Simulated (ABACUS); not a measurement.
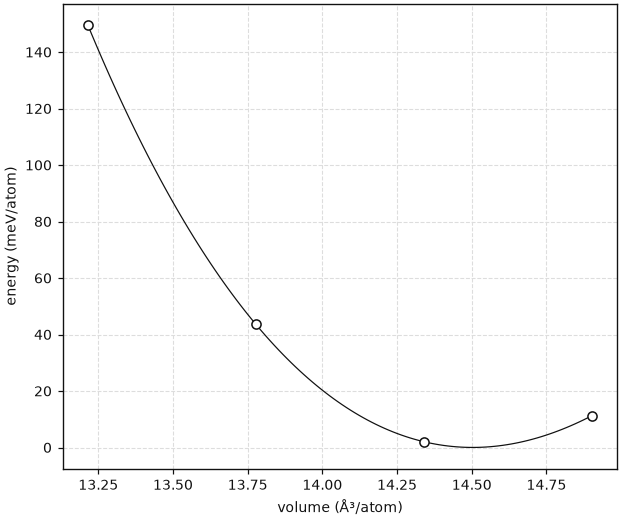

The figure shows the energy against volume.

Computed with ABACUS 3.10.1: DFT in plane waves or numerical atomic orbitals with pseudopotentials, no spin polarisation; energies at scaled volumes of the given cell, shape and fractions fixed, counted from the fit's minimum, third-order Birch-Murnaghan fit. Level: PBE.

Q: For which of these solids was it computed?
A. Ir, Fm-3m (No. 225)
B. Cu, Fm-3m (No. 225)
C. BN, R3m (No. 160)

A: A, Ir: energy from 2 meV/atom to 150 meV/atom, V0 14.5 Å³/atom, B0 346 GPa. The others give: BN, energy from 0.19 meV/atom to 40.92 meV/atom, V0 9.279 Å³/atom, B0 232 GPa; Cu, energy from 0.10 meV/atom to 33.93 meV/atom, V0 11.99 Å³/atom, B0 140 GPa.

For BN, limits of the calculation: shape and atomic fractions are frozen while scaling, which makes layered, chain and framework solids too stiff.

Run times: 13 of the runs behind this (PBE equation of state) took 3.5 to 26 s of wall time each (median 4.5 s), on 4 MPI ranks of AMD EPYC 7R13 (Zen 3) or Intel Xeon Platinum 8488C (Sapphire Rapids). The hosts were shared, so the times are rough.
